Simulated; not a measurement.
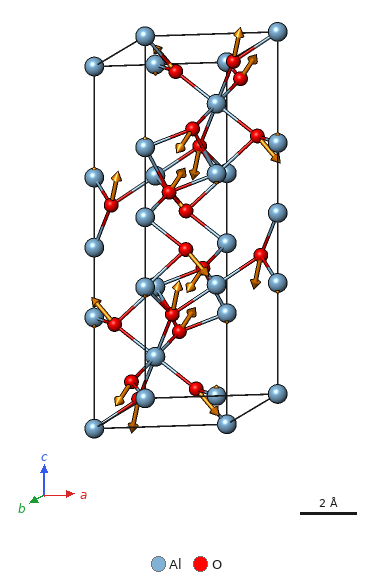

One vibrational mode of solid Al$_{2}$O$_{3}$ at the zone centre. The orange arrows are the displacements of the atoms (eigenvector over the root of the mass), of arbitrary overall length and sign. The picture is a ball-and-stick view of the conventional cell (3 times the calculation's cell), seen from a free direction. Lengths and directions refer to the drawn axes.

Computed with DFT r2SCAN, scalar-relativistic, plane waves, PAW.

The input:
```yaml
crystal:
  lattice:
    - [2.4009231859, 1.3861736477, 4.4684474854]
    - [-2.4009231859, 1.3861736477, 4.4684474854]
    - [0.0, -2.7723472953, 4.4684474854]
  atoms:
    - { symbol: Al, position: [0.0, 0.0, 0.0] }
    - { symbol: Al, position: [0.5, 0.5, 0.5] }
    - { symbol: Al, position: [0.6932529983, 0.6932529983, 0.6932529983] }
    - { symbol: Al, position: [0.3067470017, 0.3067470017, 0.3067470017] }
    - { symbol: O, position: [0.3962785774, 0.1076569769, 0.7205899625] }
    - { symbol: O, position: [0.8923430231, 0.2794100375, 0.6037214226] }
    - { symbol: O, position: [0.2794100375, 0.6037214226, 0.8923430231] }
    - { symbol: O, position: [0.7205899625, 0.3962785774, 0.1076569769] }
    - { symbol: O, position: [0.1076569769, 0.7205899625, 0.3962785774] }
    - { symbol: O, position: [0.6037214226, 0.8923430231, 0.2794100375] }
basis:
  ecutwfc: 500
kpoints:
  mp_grid: { grid: [6, 6, 6] }
hamiltonian:
  xc: r2scan
scf:
  occupations: { method: gaussian, width: 0.05 }
output:
  eigenvalues: true
phonons:
  method: fd
  supercell: [1, 1, 1]
  amplitude: 0.02
  eigenvectors: true
  dielectric: false
```

Launched with:
```bash
dft run input.yaml --threads 2 --pin off --max-ram 5120MiB --backend cpu --events-out ev --progress --plain --runs-dir out
```

Frequencies are those without the non-analytic (LO–TO) term.

Describe the mode and give its frequency.

This is the A_g mode at 751 cm⁻¹, the highest optical level, Raman-active by symmetry. The Al (3a) and Al (3b) atoms stay at rest; atoms of one kind move against one another, with no net shift of any sublattice; it stretches the Al–O bonds (1.92 Å); the kinetic energy is shared as O 99 %, Al 1 %.

Timing: a run of the r2SCAN phonon calculation behind this took 6.2 min (wall time) on 2 threads of Arm Neoverse V2, with a peak memory of 1.4 GiB. The host was shared, so the time is rough. The program was a development build.
